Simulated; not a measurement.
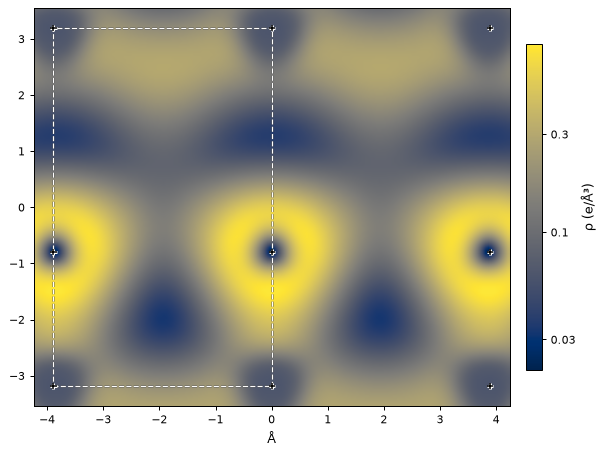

The valence electron density on a plane through atoms (crosses mark nuclei in the plane).

Theory: DFT, PBE, plane waves, PAW.

Candidates:
A. WN2, a = 2.93 Å, b = 2.93 Å, c = 3.91 Å, α = 90.00°, β = 90.00°, γ = 120.00°. Space group P-6m2; a cell that goes back to a database of computed crystals (as listed there, or changed since), not necessarily the ambient phase; started from the database structure prototype, which need not be the ambient phase.
B. AlP, a = 3.89 Å, b = 3.89 Å, c = 6.38 Å, α = 90.00°, β = 90.00°, γ = 120.00°. Space group P6₃mc; a cell that goes back to a database of computed crystals (as listed there, or changed since), not necessarily the ambient phase; started from the database structure prototype, which need not be the ambient phase.

> Which system is this?

Candidate B: AlP on the (100) plane of the conventional cell, which holds Al and P. Al–P (2.39 Å): ρ is about 0.5 e/Å³ halfway.

Run times: of two timed runs behind this (PBE relaxation; inputs of 3 to 4 atoms), the shorter needed 5.3 s of wall time and the longer 7.1 s, on 2 threads of AMD EPYC 9R45 (Zen 5) or Intel Xeon 6975P-C (Granite Rapids). The hosts were shared with other jobs. The program was a development build.
